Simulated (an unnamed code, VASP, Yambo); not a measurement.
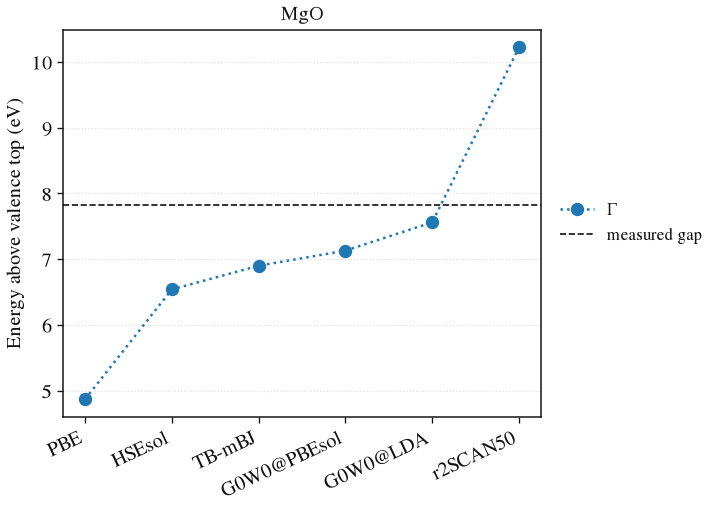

Lowest conduction level at Γ, counted from the valence-band top at Γ, by several methods on one cell of rocksalt MgO, space group Fm-3m (No. 225), 2 atoms in the primitive cell; cubic a = 4.194 Å. All runs are without spin-orbit coupling and carry no moments. The cell is at 7 GPa in PBE. The dashed line is the measured gap, 7.83 eV (arXiv:0908.1581).

How far does each method lie from the measured gap?

The misses are −2.96 eV for PBE, −1.29 eV for HSEsol, −0.93 eV for TB-mBJ, −0.70 eV for G0W0@PBEsol, −0.27 eV for G0W0@LDA and +2.39 eV for r2SCAN50. G0W0@LDA is closest on these settings. The measured value also holds zero-point and thermal shifts, which these runs lack.

How do the methods rank at Γ?

From low to high: PBE 4.87, HSEsol 6.54, TB-mBJ 6.90, G0W0@PBEsol 7.13, G0W0@LDA 7.56, r2SCAN50 10.22 eV.

```
     method  program  Γ (eV)
        PBE  unnamed    4.87
     HSEsol  unnamed    6.54
     TB-mBJ     VASP    6.90
G0W0@PBEsol    Yambo    7.13
   G0W0@LDA     VASP    7.56
   r2SCAN50  unnamed   10.22
```

Settings. PBE: unnamed-code PAW, 11×11×11 k mesh, 420 eV cutoff, Gaussian smearing of 0.1 eV (unnamed code). HSEsol: unnamed-code PAW, 6×6×6 k mesh, 420 eV cutoff, Fermi-Dirac smearing of 0.05 eV (unnamed code). TB-mBJ: VASP PAW PBE potentials, release 64 (Mg, O), 12×12×12 k mesh, 520 eV cutoff, Gaussian smearing of 0.02 eV (VASP). G0W0@PBEsol: PBEsol, PseudoDojo 0.4.1 SR PBEsol standard, 6×6×6 k mesh, 1143 eV cutoff, fixed occupations (Yambo 5.3.0), G0W0 with frequency dependence of W plasmon pole, bands in the response 158, bands in the self-energy 158, cutoff of the response matrix 15 Ry and cutoff of exchange and Vxc 84 Ry. G0W0@LDA: LDA, VASP PAW LDA potentials, release 64 (Mg_GW, O_GW), 6×6×6 k mesh, 500 eV cutoff, Gaussian smearing of 0.01 eV (VASP 6.6.1), G0W0 with GW iterations 1, cutoff of the response function 200 eV, frequency points 50 and empty bands 118. r2SCAN50: unnamed-code PAW, 6×6×6 k mesh in the self-consistent step, 500 eV cutoff, fixed occupations (unnamed code).

These are six of the 43 methods that were run on this cell. Runs that lie over 0.07 eV from the median of the programs for their method weren't drawn. The runs come from different programs and meshes, which adds differences of its own. The cell is a database's computed one. HSEsol, TB-mBJ and r2SCAN50: the PAW data sets were made with another functional. HSEsol and r2SCAN50: the k mesh is coarse, so the values aren't converged, least of all with exact exchange. G0W0@PBEsol and G0W0@LDA: the k mesh is coarse, so the values aren't converged. LDA, GGA and most meta-GGA functionals understate gaps. TB-mBJ: this is a model potential built to give gaps, with no total energy. G0W0@LDA: bands, screening cutoff and mesh are small and nothing is extrapolated, so the quasiparticle values aren't converged. The GW runs differ in bands or cutoffs. The GW values are at finite bands, cutoffs and mesh, short of the basis limit.

Cost (inputs of 2 atoms): PBE single point in the unnamed code, 0.6 s on 2 threads; HSEsol band structure in the unnamed code, 63 s on 2 threads. The hosts were shared with other jobs. The unnamed code was a development build.
